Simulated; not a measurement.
```xyz
36
Lattice="10.3799 0.0000 0.0000 0.0000 10.3799 0.0000 0.0000 0.0000 10.3799" Properties=species:S:1:pos:R:3 pbc="T T T"
K     2.5950    2.5950    2.5950
K     7.7850    7.7850    2.5950
K     7.7850    2.5950    7.7850
K     2.5950    7.7850    7.7850
K     7.7850    2.5950    2.5950
K     2.5950    7.7850    2.5950
K     2.5950    2.5950    7.7850
K     7.7850    7.7850    7.7850
Os    0.0000    0.0000    0.0000
Os    5.1900    5.1900    0.0000
Os    5.1900    0.0000    5.1900
Os    0.0000    5.1900    5.1900
Br    2.5327    0.0000    0.0000
Br    7.7227    5.1900    0.0000
Br    7.7227    0.0000    5.1900
Br    2.5327    5.1900    5.1900
Br    0.0000    2.5327    0.0000
Br    5.1900    7.7227    0.0000
Br    5.1900    2.5327    5.1900
Br    0.0000    7.7227    5.1900
Br    7.8472    0.0000    0.0000
Br    2.6573    5.1900    0.0000
Br    2.6573    0.0000    5.1900
Br    7.8472    5.1900    5.1900
Br    5.1900    2.6573    0.0000
Br    0.0000    7.8472    0.0000
Br    0.0000    2.6573    5.1900
Br    5.1900    7.8472    5.1900
Br    0.0000    0.0000    2.5327
Br    5.1900    5.1900    2.5327
Br    5.1900    0.0000    7.7227
Br    0.0000    5.1900    7.7227
Br    5.1900    0.0000    2.6573
Br    0.0000    5.1900    2.6573
Br    0.0000    0.0000    7.8472
Br    5.1900    5.1900    7.8472
```

Space group Fm-3m; not relaxed (largest force 0.4 eV/Å); computed without spin polarisation.

The calculation used DFT, PAW plane waves, PBE.

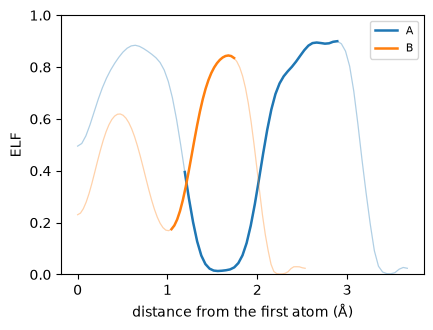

K$_{2}$OsBr$_{6}$. ELF along straight lines between neighbouring atoms. Thin, pale parts lie inside the atomic spheres.

Core electrons are frozen (PAW), and the valence fields are smoothed inside the atomic spheres.

Q: Which curve belongs to which contact (K–Br and Os–Br)? The first atom named is at distance zero.

A: Curve A: K–Br (3.67 Å): the ELF is about 0.05 at the midpoint (no shared electron pair shows on this line). Curve B: Os–Br (2.53 Å): the ELF is about 0.45 at the midpoint.

Run time: the run behind this (9 atoms in its input) needed 97 s (wall time) on one thread (processor not recorded). The program was a development build.
